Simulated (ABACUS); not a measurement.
# Single-point calculation at one volume of an equation of state, with input and output: EuO (part 2 of 2)

EuO (Fm-3m, 2 atoms in the cell); Kohn-Sham DFT of a periodic cell, PBE, PseudoDojo NC SR 0.4.1 PBE standard, lanthanides 3+ (f in core), spin-polarised (ABACUS 3.10.1); cutoff 1142.88 eV, 9×9×9 k-mesh, fermi-dirac of 0.05 eV, collinear spins. The structure derives from an entry of the Crystallography Open Database. It belongs to a series of runs on one base structure; here: volume scaled by 0.96.

Geometry of the input (Å; fractional positions):
```
0.0000  2.5372  2.5372
2.5372  0.0000  2.5372
2.5372  2.5372  0.0000
Eu 0.0000  0.0000  0.0000
O  0.5000  0.5000  0.5000
```

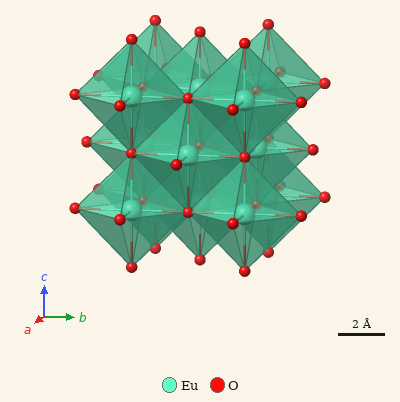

Fig. 1: The structure as given in the input (polyhedral view of the cell 4 times as large as that of the calculation, set on its symmetry axes, seen slightly off an axis; polyhedra are completed across the faces of the cell).

**What the program printed, continued**
```
----------------------------------------------------------
     Energy           Rydberg                 eV
----------------------------------------------------------
 E_KohnSham     -115.0478649014      -1565.3065053938
 E_Harris       -114.9733442260      -1564.2925995889
 E_Fermi        1.0333578940         14.0595554319
----------------------------------------------------------

 PW ALGORITHM --------------- ION=   1  ELEC=   4--------------------------------
          total magnetism (Bohr mag/cell) = -0.0241620168703
       absolute magnetism (Bohr mag/cell) = 0.0304681546274
                        nelec for spin up = 8.48791899156
                      nelec for spin down = 8.51208100844

 Density error is 0.000618865917677
                          Error Threshold = 3.18146908327e-05
----------------------------------------------------------
     Energy           Rydberg                 eV
----------------------------------------------------------
 E_KohnSham     -115.0490985587      -1565.3232901619
 E_Harris       -115.0798557549      -1565.7417632847
 E_Fermi        1.0337576696         14.0649946582
----------------------------------------------------------

 PW ALGORITHM --------------- ION=   1  ELEC=   5--------------------------------
          total magnetism (Bohr mag/cell) = -0.00800611024969
       absolute magnetism (Bohr mag/cell) = 0.010606363982
                        nelec for spin up = 8.49599694488
                      nelec for spin down = 8.50400305512

 Density error is 6.73275179933e-05
                          Error Threshold = 3.64038775104e-06
----------------------------------------------------------
     Energy           Rydberg                 eV
----------------------------------------------------------
 E_KohnSham     -115.0491294109      -1565.3237099278
 E_Harris       -115.0526987401      -1565.3722731434
 E_Fermi        1.0340082294         14.0684036982
----------------------------------------------------------

 PW ALGORITHM --------------- ION=   1  ELEC=   6--------------------------------
          total magnetism (Bohr mag/cell) = 0.00100711740476
       absolute magnetism (Bohr mag/cell) = 0.00310655237156
                        nelec for spin up = 8.5005035587
                      nelec for spin down = 8.4994964413

 Density error is 2.37966762474e-05
                          Error Threshold = 3.9604422349e-07
----------------------------------------------------------
     Energy           Rydberg                 eV
----------------------------------------------------------
 E_KohnSham     -115.0491557163      -1565.3240678314
 E_Harris       -115.0282443369      -1565.0395539181
 E_Fermi        1.0343018513         14.0723986293
----------------------------------------------------------

 PW ALGORITHM --------------- ION=   1  ELEC=   7--------------------------------
          total magnetism (Bohr mag/cell) = 0.00233168586947
       absolute magnetism (Bohr mag/cell) = 0.00302546520147
                        nelec for spin up = 8.50116584293
                      nelec for spin down = 8.49883415707

 Density error is 3.7396644658e-06
                          Error Threshold = 1.39980448514e-07
----------------------------------------------------------
     Energy           Rydberg                 eV
----------------------------------------------------------
 E_KohnSham     -115.0491558354      -1565.3240694510
 E_Harris       -115.0433813338      -1565.2455033259
 E_Fermi        1.0345923341         14.0763508507
----------------------------------------------------------

 PW ALGORITHM --------------- ION=   1  ELEC=   8--------------------------------
          total magnetism (Bohr mag/cell) = -0.000554626410479
       absolute magnetism (Bohr mag/cell) = 0.00116315700142
                        nelec for spin up = 8.49972268679
                      nelec for spin down = 8.50027731321

 Density error is 1.90897036561e-06
                          Error Threshold = 2.19980262694e-08
----------------------------------------------------------
     Energy           Rydberg                 eV
----------------------------------------------------------
 E_KohnSham     -115.0491576847      -1565.3240946130
 E_Harris       -115.0537273058      -1565.3862674970
 E_Fermi        1.0346561111         14.0772185821
----------------------------------------------------------

 PW ALGORITHM --------------- ION=   1  ELEC=   9--------------------------------
          total magnetism (Bohr mag/cell) = -0.000495665754867
       absolute magnetism (Bohr mag/cell) = 0.000800811836339
                        nelec for spin up = 8.49975216712
                      nelec for spin down = 8.50024783288

 Density error is 6.23520116202e-07
                          Error Threshold = 1.12292374448e-08
----------------------------------------------------------
     Energy           Rydberg                 eV
----------------------------------------------------------
 E_KohnSham     -115.0491574884      -1565.3240919416
 E_Harris       -115.0518318681      -1565.3604787442
 E_Fermi        1.0346557950         14.0772142813
----------------------------------------------------------

 PW ALGORITHM --------------- ION=   1  ELEC=  10--------------------------------
          total magnetism (Bohr mag/cell) = -0.00010637633074
       absolute magnetism (Bohr mag/cell) = 0.000108880962578
                        nelec for spin up = 8.49994681183
                      nelec for spin down = 8.50005318817

 Density error is 2.05104643028e-08
                          Error Threshold = 3.66776538942e-09
----------------------------------------------------------
     Energy           Rydberg                 eV
----------------------------------------------------------
 E_KohnSham     -115.0491576298      -1565.3240938657
 E_Harris       -115.0486728066      -1565.3174975070
 E_Fermi        1.0346524849         14.0771692451
----------------------------------------------------------

 PW ALGORITHM --------------- ION=   1  ELEC=  11--------------------------------
          total magnetism (Bohr mag/cell) = -6.54589901834e-05
       absolute magnetism (Bohr mag/cell) = 7.89742513456e-05
                        nelec for spin up = 8.4999672705
                      nelec for spin down = 8.5000327295

 Density error is 2.66432541934e-10
                          Error Threshold = 1.20649790017e-10
----------------------------------------------------------
     Energy           Rydberg                 eV
----------------------------------------------------------
 E_KohnSham     -115.0491576334      -1565.3240939141
 E_KS(sigma->0) -115.0488776931      -1565.3202851310
 E_Harris       -115.0491207184      -1565.3235916598
 E_band         -4.0314218665        -54.8503084268
 E_one_elec     -11.8620818233       -161.3919029392
 E_Hartree      15.6270474618        212.6168883970
 E_xc           -28.7466920151       -391.1188100559
 E_Ewald        -90.0668713762       -1225.4226517498
 E_entropy(-TS) -0.0005598806        -0.0076175662
 E_descf        0.0000000000         0.0000000000
 E_exx          0.0000000000         0.0000000000
 E_Fermi        1.0346536252         14.0771847588
----------------------------------------------------------

 charge density convergence is achieved
 final etot is -1565.3240939 eV
 EFERMI = 14.077184759 eV

 STATE ENERGY(eV) AND OCCUPATIONS    NSPIN == 2
SPIN UP :
 1/9 kpoint (Cartesian) = 0.0000 0.0000 0.0000 (2837 pws)
       1       -29.5451     0.00137174
       2       -7.68777     0.00137174
       3       -7.68777     0.00137174
       4       -7.68777     0.00137174
       5       -5.80884     0.00137174
       6        9.38953     0.00137174
       7        9.38953     0.00137174
       8        9.38953     0.00137174
       9        13.0044     0.00137174
      10        14.5400    1.31097e-07
      11        14.5400    1.31097e-07
      12        14.5400    1.31097e-07
      13        16.6773    3.57057e-26

 2/9 kpoint (Cartesian) = 0.021896 0.021896 0.021896 (2830 pws)
       1       -29.5338      0.0109739
       2       -7.97657      0.0109739
       3       -7.69838      0.0109739
       4       -7.69838      0.0109739
       5       -5.54353      0.0109739
       6        8.93800      0.0109739
       7        9.17721      0.0109739
       8        9.17721      0.0109739
       9        13.6346      0.0109724
      10        14.4848    3.15954e-06
      11        14.7963    6.22373e-09
      12        14.7963    6.22373e-09
      13        17.0650    1.22621e-28

 3/9 kpoint (Cartesian) = 0.043793 0.043793 0.043793 (2863 pws)
       1       -29.5050      0.0109739
       2       -8.51762      0.0109739
       3       -7.72498      0.0109739
       4       -7.72498      0.0109739
       5       -5.06205      0.0109739
       6        8.08165      0.0109739
       7        8.70669      0.0109739
       8        8.70669      0.0109739
       9        14.5383    1.08518e-06
      10        15.0206    7.00948e-11
      11        15.5030    4.52495e-15
      12        15.5030    4.52495e-15
      13        18.0363    4.48620e-37

 4/9 kpoint (Cartesian) = 0.065689 0.065689 0.065689 (2872 pws)
       1       -29.4720      0.0109739
       2       -8.98844      0.0109739
       3       -7.75477      0.0109739
       4       -7.75477      0.0109739
       5       -4.65884      0.0109739
       6        7.32547      0.0109739
       7        8.25277      0.0109739
       8        8.25277      0.0109739
       9        14.8726    1.35477e-09
      10        16.4445    3.00593e-23
      11        16.4445    3.00593e-23
      12        16.5781    2.07777e-24
      13        19.2431    1.47914e-47

 5/9 kpoint (Cartesian) = 0.087586 0.087586 0.087586 (2869 pws)
       1       -29.4503      0.0109739
       2       -9.25218      0.0109739
       3       -7.77397      0.0109739
       4       -7.77397      0.0109739
       5       -4.43887      0.0109739
       6        6.89706      0.0109739
       7        7.98932      0.0109739
       8        7.98932      0.0109739
       9        15.2537    6.63256e-13
      10        17.1694    1.52047e-29
      11        17.1694    1.52047e-29
      12        17.7361    1.81846e-34
      13        20.3062    8.62516e-57

 6/9 kpoint (Cartesian) = 0.0000 0.0000 0.043793 (2838 pws)
       1       -29.5301     0.00823045
       2       -7.99284     0.00823045
       3       -7.72909     0.00823045
       4       -7.72909     0.00823045
       5       -5.49447     0.00823045
       6        8.60208     0.00823045
       7        9.30776     0.00823045
       8        9.30776     0.00823045
       9        13.6732     0.00822791
      10        14.0182     0.00629654
      11        15.1027    1.01794e-11
      12        15.1027    1.01794e-11
      13        16.8525    6.44495e-27

[... levels at 12 further k points ...]

------------------------------------------------------------------------------------------
 TOTAL-FORCE (eV/Angstrom)
------------------------------------------------------------------------------------------
                       Eu1         0.0000000000         0.0000000000         0.0000000000
                        O1         0.0000000000         0.0000000000         0.0000000000
------------------------------------------------------------------------------------------

----------------------------------------------------------------
 TOTAL-STRESS (KBAR)
----------------------------------------------------------------
      -112.4285449818        -0.0000000000         0.0000000000
        -0.0000000000      -112.4285449818         0.0000000000
        -0.0000000000         0.0000000000      -112.4285449818
----------------------------------------------------------------
 TOTAL-PRESSURE: -112.428545 KBAR

 --------------------------------------------
 !FINAL_ETOT_IS -1565.3240939141046510 eV
 --------------------------------------------
```

**Standard output**
```
ABACUS v3.10.1

               Atomic-orbital Based Ab-initio Computation at UStc

%%%%%%%%%%%%%%%%%%%%%%%%%%%%%%%%%%%%%%%%%%%%%%%%%%%%%%%%%%%%%%%%%%%%%%%%%%%%%%%%%%%%%%%%%%%%%%%%%%%%%%%%%
 Warning: the number of valence electrons in pseudopotential > 9 for Eu: [Xe] 4f7 6s2
 Pseudopotentials with additional electrons can yield (more) accurate outcomes, but may be less efficient.
 If you're confident that your chosen pseudopotential is appropriate, you can safely ignore this warning.
%%%%%%%%%%%%%%%%%%%%%%%%%%%%%%%%%%%%%%%%%%%%%%%%%%%%%%%%%%%%%%%%%%%%%%%%%%%%%%%%%%%%%%%%%%%%%%%%%%%%%%%%%

 UNIFORM GRID DIM        : 40 * 40 * 40
 UNIFORM GRID DIM(BIG)   : 40 * 40 * 40
 ---------------------------------------------------------
 Self-consistent calculations for electrons
 ---------------------------------------------------------
 SPIN    KPOINTS         PROCESSORS  THREADS
 2       70              4           4
 ---------------------------------------------------------
 Use plane wave basis
 ---------------------------------------------------------
 ELEMENT NATOM       XC
 Eu      1
 O       1
 ---------------------------------------------------------
 Initial plane wave basis and FFT box
 ---------------------------------------------------------
 -------------------------------------------
 SELF-CONSISTENT :
 -------------------------------------------
 START CHARGE      : atomic
 ITER      TMAG       AMAG        ETOT/eV          EDIFF/eV         DRHO     TIME/s
 DA1      2.76e-01   3.07e-01  -1.56378297e+03   0.00000000e+00   4.3569e-01   0.94
 DA2     -1.88e-02   8.63e-02  -1.56523142e+03  -1.44845206e+00   4.2486e-02   0.78
 DA3      2.65e-02   3.30e-02  -1.56530651e+03  -7.50818662e-02   5.4085e-03   0.75
 DA4     -2.42e-02   3.05e-02  -1.56532329e+03  -1.67847681e-02   6.1887e-04   0.76
 DA5     -8.01e-03   1.06e-02  -1.56532371e+03  -4.19765890e-04   6.7328e-05   0.80
 DA6      1.01e-03   3.11e-03  -1.56532407e+03  -3.57903624e-04   2.3797e-05   0.87
 DA7      2.33e-03   3.03e-03  -1.56532407e+03  -1.61955669e-06   3.7397e-06   0.69
 DA8     -5.55e-04   1.16e-03  -1.56532409e+03  -2.51620282e-05   1.9090e-06   0.88
 DA9     -4.96e-04   8.01e-04  -1.56532409e+03   2.67136494e-06   6.2352e-07   0.67
 DA10    -1.06e-04   1.09e-04  -1.56532409e+03  -1.92405404e-06   2.0510e-08   0.79
 DA11    -6.55e-05   7.90e-05  -1.56532409e+03  -4.84131354e-08   2.6643e-10   0.80
----------------------------------------------------------------
 TOTAL-STRESS (KBAR)
----------------------------------------------------------------
      -112.4285449818        -0.0000000000         0.0000000000
        -0.0000000000      -112.4285449818         0.0000000000
        -0.0000000000         0.0000000000      -112.4285449818
----------------------------------------------------------------
 TOTAL-PRESSURE: -112.428545 KBAR
```

**Key numbers**

- outcome: converged
- space group (tolerance 0.01 Å): Fm-3m (225)
- electrons treated: 17
- free energy: −1565.3241 eV
- Fermi energy: 14.077 eV
- gap on the k-point mesh: none (metallic)
- net moment of the cell: 0.00 μB
- integrated absolute moment: 0.00 μB
- pressure: −11.24 GPa
- largest force (length of the vector): under 0.001 eV/Å
- wall time: 9.6 s (CPU time 38 s)
- peak memory: 0.44 GiB

**Notes**

Points of doubt noted for this run: f electrons in core. The cell is under a tension of 11.2 GPa at this level, so it is not at its volume of zero pressure.

Hardware used: 4 MPI ranks of Intel Xeon Gold 6455B (Sapphire Rapids). The host was shared with other jobs.
